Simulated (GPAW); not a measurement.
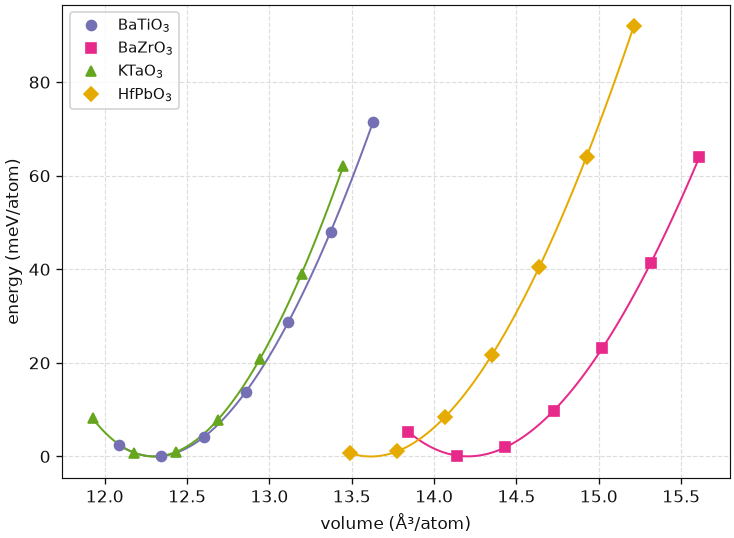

Plotted: energy against volume, with one curve for each compound, for BaTiO₃, BaZrO₃, HfPbO₃ and KTaO₃ (all in space group Pm-3m (No. 221)).

Calculation (GPAW 26.7.0): PAW DFT in plane waves, on a grid or in atomic orbitals, no spin polarisation; energies at scaled volumes of the given cell, shape and fractions fixed, counted from the fit's minimum, third-order Birch-Murnaghan fit. Level: LDA.

- occupations: Fermi–Dirac
- smearing width: 0.05 eV
- potentials: GPAW PAW data sets (gpaw data 1.2.1)
- wave cutoff: 800 eV

Settings that differ: BaTiO3: k mesh 7×7×7; BaZrO3: k mesh 6×6×6; KTaO3: k mesh 7×7×7; HfPbO3: k mesh 5×5×5.

Keep in mind: spin-orbit coupling left out, heavy elements (HfPbO3).

Time and hardware: 4 timed runs behind this (LDA equation of state; inputs of 5 atoms) took 3.2 to 11 min of wall time each, on one thread of various Arm Neoverse and Intel Xeon processors. The hosts were shared with other jobs, which can slow a run.
